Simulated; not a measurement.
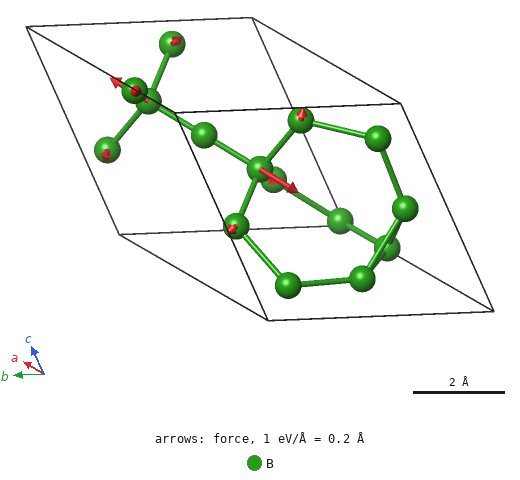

Starting geometry of a crystal of B (set up in R-3m) with the computed forces as red arrows. The picture is a ball-and-stick view of the cell of the calculation (origin shifted), seen from a free direction.

Theory: DFT, PBE, plane-wave PAW, default files, scalar-relativistic. (plane-wave cutoff 420 eV; k-point mesh 7 × 7 × 7; occupations fermi dirac; smearing width 0.05 eV; no spin polarisation; atoms relaxed in a fixed cell; force threshold 0.02 eV/Å; at most 60 steps)

Is this structure relaxed? If not, where do the atoms go?

Answer. It isn't relaxed: the largest force vector, on B atoms, is 5.03 eV/Å. The atoms end up moving mostly along the starting forces (cosine between the two patterns 0.99). The largest moves, 0.17 Å, are those of B atoms. The lattice vectors keep their values. Some distances before and after: B–B 1.439 → 1.610 Å, B–B 1.800 → 1.750 Å, B–B 1.598 → 1.632 Å, B–B 1.764 → 1.736 Å. Bond angles that change, for instance: B–B–B 119.5° → 109.8°, B–B–B 99.6° → 92.3°, B–B–B 121.4° → 125.9°. The space group stays R-3m (No. 166). The energy falls by 74.4 meV per atom in 4 geometry steps. The largest force component goes from 5 to 0.0064 eV/Å.

The run behind this (15 atoms in its input) took 28 s of wall time on one thread of AMD EPYC 7R13 (Zen 3). Command: `dft run input.yaml --threads 1 --pin off --max-ram 2560MiB --backend cpu --events-out ev --progress --plain --runs-dir out`. The host was shared, and the program was a development build.
